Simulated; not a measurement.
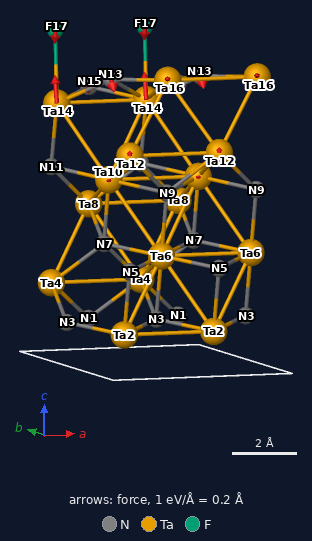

Starting geometry of a slab of composition Ta8N8F (cut from the P6_3/mmc phase) with the computed forces as red arrows. The picture is a ball-and-stick view of the 2 × 1 repeat of the cell, outlined in the plane, without the vacuum (origin shifted), seen slightly off an axis.

Case: F put at a hollow N-N site. The slab is the (1 0 1) face of TaN with F on it. 8 atoms are held fixed.

These are results of an electronic-structure code, DFT r2SCAN, scalar-relativistic, plane waves, PAW, not measurements.

Input
```yaml
crystal:
  lattice:
    - [2.9016586662, 0.0, 0.0]
    - [-1.4508293331, 6.4050584019, 0.0]
    - [0.0, 0.0, 27.282638883]
  atoms:
    - { symbol: "N", position: [0.157067602, 0.314135204, 0.3115534402] }
    - { symbol: Ta, position: [0.7884811224, 0.5769622448, 0.3186135896] }
    - { symbol: "N", position: [0.4198946427, 0.8397892855, 0.3256737391] }
    - { symbol: Ta, position: [0.5769622447, 0.1539244895, 0.3609744865] }
    - { symbol: "N", position: [0.7340298467, 0.4680596935, 0.396275234] }
    - { symbol: Ta, position: [0.3654433671, 0.7308867343, 0.4033353835] }
    - { symbol: "N", position: [0.9968568875, 0.993713775, 0.4103955329] }
    - { symbol: Ta, position: [0.1539244895, 0.307848979, 0.4456962804] }
    - { symbol: "N", position: [0.3110315195, 0.6220344344, 0.4809164304] }
    - { symbol: Ta, position: [0.9468677021, 0.8936121517, 0.4885336094] }
    - { symbol: "N", position: [0.5796515039, 0.1592609276, 0.4964898311] }
    - { symbol: Ta, position: [0.7305068319, 0.46102941, 0.5318333108] }
    - { symbol: "N", position: [0.9214748763, 0.8430507356, 0.6076225598] }
    - { symbol: Ta, position: [0.5213635707, 0.0428309225, 0.5749168974] }
    - { symbol: "N", position: [0.1517411953, 0.3034363958, 0.5829164296] }
    - { symbol: Ta, position: [0.3003865839, 0.6008172772, 0.6133224272] }
    - { symbol: F, position: [0.5366080358, 0.0732435657, 0.6580395092] }
basis:
  ecutwfc: 500
kpoints:
  mp_grid: { grid: [10, 5, 1] }
hamiltonian:
  xc: r2scan
scf:
  occupations: { method: gaussian, width: 0.1 }
output:
  forces: true
  eigenvalues: true
  write_density: true
  write_potential: true
  elf: true
  volumetric_format: npy
relax:
  adjacent_minimum: "off"
  f_tol: 0.03
  max_steps: 70
  constraints: [{ sites: [0, 1, 2, 3, 4, 5, 6, 7] }]
efield:
  axis: 3
  dipole_correction: true
  ramp_width: 0.04
```

Run as
```bash
dft run input.yaml --threads 4 --pin off --max-ram 10240MiB --backend cpu --events-out ev --progress --plain --runs-dir out
```

Question: What follows when this structure is relaxed?

Answer: It isn't relaxed: the largest force vector, on Ta14, is 4.51 eV/Å. The final displacements follow the starting forces only in part (cosine between the two patterns 0.33). The atom that moves furthest is N13 (1.19 Å at 19° to the normal (−c side)). By element the largest moves are N 1.19 Å, F 1.09 Å, Ta 0.08 Å. The cell stays as it was. Some distances before and after: Ta10–N13 3.265 → 2.201 Å, Ta16–F17 3.263 → 2.199 Å, Ta12–N13 3.204 → 2.248 Å, Ta14–F17 2.276 → 2.094 Å. New near contacts form: Ta10–N13 (3.27 → 2.20 Å), Ta12–N13 (3.20 → 2.25 Å), Ta16–F17 (3.26 → 2.20 Å). Among the angles between lasting bonds that change: Ta14–N13–Ta16 158.8° → 140.8°, Ta14–N13–Ta14 85.8° → 81.1°, Ta14–N13–Ta16 90.2° → 85.7°. Over 13 accepted moves (14 points after the start) the energy falls by 2.357 eV per cell of the calculation. The largest force component left free by the constraints goes from 4.3 to 0.022 eV/Å. 1 step only repeated the SCF at the same geometry. The run took 22 min on 4 threads of Intel(R) Xeon(R) Platinum 8375C CPU @ 2.90GHz (Ice Lake), with other jobs on the host, peak memory 3.3 GiB.

Limits of the set-up: the cell has an odd number of electrons but was run without spin polarisation; the periodic images lie only 2.9 Å apart, so the values are limited by the cell's size.
